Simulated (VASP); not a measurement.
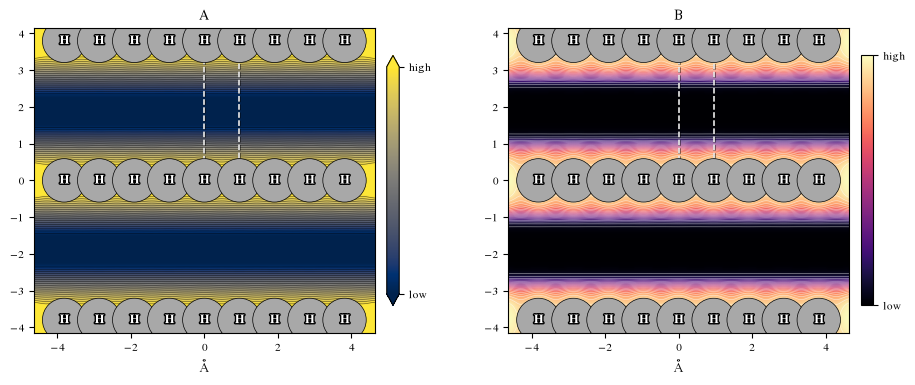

H: 2 fields on the (11̄0) plane of the conventional cell, with unlabelled colour scales. Grey discs cover the atomic cores.

Space group P4/mmm; a cell that goes back to a database of computed crystals (as listed there, or changed since), not necessarily the ambient phase; computed pressure about 5 GPa in this cell.

The calculation used Kohn-Sham DFT of a periodic cell, PBEsol, VASP PAW PBE potentials, recommended in VASP 6.6.1.

```cif
data_structure
_symmetry_space_group_name_H-M 'P 1'
_symmetry_Int_Tables_number 1
_cell_length_a 2.6859
_cell_length_b 2.6859
_cell_length_c 0.9542
_cell_angle_alpha 90.000
_cell_angle_beta 90.000
_cell_angle_gamma 90.000
_cell_volume 6.88
loop_
_atom_site_label
_atom_site_type_symbol
_atom_site_fract_x
_atom_site_fract_y
_atom_site_fract_z
_atom_site_occupancy
H1 H 0.00000 0.00000 0.50000 1
```

### The panels show electron localisation function and valence pseudo-density in some order. Assign them.

Panel A: valence pseudo-density. Panel B: electron localisation function. From the grid: H–H (0.95 Å): ρ at the midpoint is about 0.97 e/Å³; the ELF is about 0.95 at the midpoint.

The PBEsol single point behind this needed 8.2 s (wall time) on one MPI rank of Intel Xeon Platinum 8488C (Sapphire Rapids). Command: `mpirun -np 1 vasp_std > vasp.out`. The host was shared with other jobs, which can slow a run.
